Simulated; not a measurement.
**HRu₁₂ (slab): density, localisation and related maps**

```
Ru H
1.0
     5.34777    0.00000    0.00000
    -2.67389    4.63131    0.00000
     0.00000    0.00000   23.22642
Ru H
12 1
Cartesian
  0.0000 1.5438 8.4999
  -1.3369 3.8594 8.4999
  2.6739 1.5438 8.4999
  1.3370 3.8594 8.4999
  1.3369 0.7719 10.5318
  -0.0053 3.0844 10.5415
  4.0108 0.7781 10.5415
  2.6792 3.0844 10.5415
  -0.0070 1.5478 12.5764
  -1.3370 3.8514 12.5764
  2.6808 1.5478 12.5764
  1.3370 3.8594 12.5825
  1.3370 3.8594 14.2167
```

Computed without spin polarisation.

Level of theory: DFT LDA, scalar-relativistic, plane waves, PAW.

The density is the valence pseudo-density of a PAW calculation; it isn't the true density close to the nuclei.

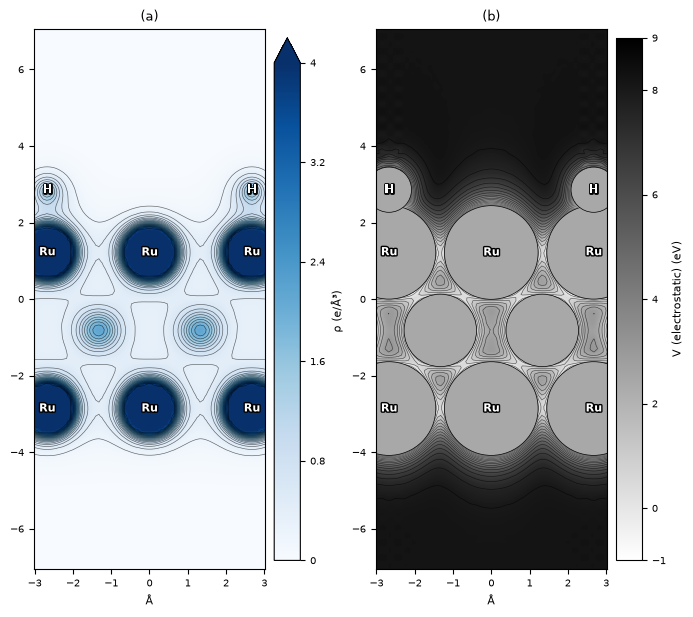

Figure 1. (a) valence pseudo-density; (b) electrostatic potential (local pseudopotential plus Hartree) felt by an electron on the (11̄0) plane of the calculation cell, a cut from vacuum to vacuum. Grey discs cover the atomic cores in the potential map.

Q: Describe what can be read from this map.

A: The plane passes through Ru and H nuclei.
Atoms just off the plane (Ru, 0.8 Å away) can leave unmarked features too.
Ru–H (1.63 Å): ρ is about 1.8 e/Å³ halfway.
Ru–Ru (2.67 Å): ρ is about 0.41 e/Å³ halfway.
The density dies away to nearly zero in the vacuum.
Outside the cores the potential energy rises away from the atoms and is highest in the vacuum; its zero is arbitrary.

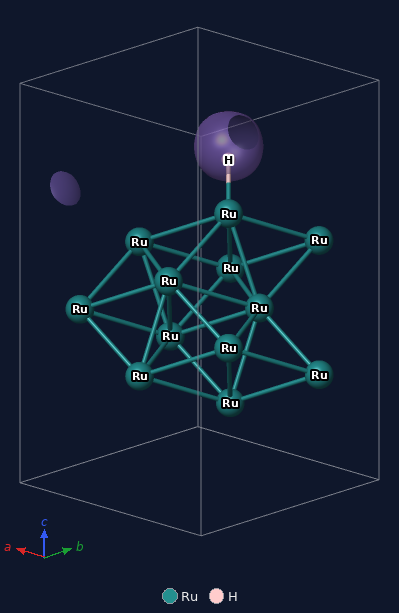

Figure 2. Isosurface of the electron localisation function at 0.75 (purple), seen at an oblique angle. Only the valence region is drawn (cores and ρ < 0.01 e/Å³ removed). Sticks mark near contacts.

Q: Describe the localisation domains.

A: At this value the surface marks out one region around a hydrogen nucleus, counted in one cell of 13 atoms. Counts are for one cell; the picture repeats the cell along the surface.


Ru–H (1.63 Å): the ELF climbs to about 1 towards the hydrogen. Ru–Ru (2.55 Å): the ELF is about 0.35 at the midpoint.

Q: Does the calculation make it a metal, or give it a gap?

A: It has no gap at the Fermi level in this calculation.

Timing: a run of the LDA relaxation behind this (13 atoms in its input) took 6.7 min of wall time on 2 threads of Intel Xeon at 2.5 GHz (Skylake/Cascade Lake), with a peak memory of 1.1 GiB. Launch command: `dft run input.yaml --threads 2 --pin off --max-ram 5120MiB --backend cpu --events-out ev --progress --plain --runs-dir out`. The host was shared, and the program was a development build.
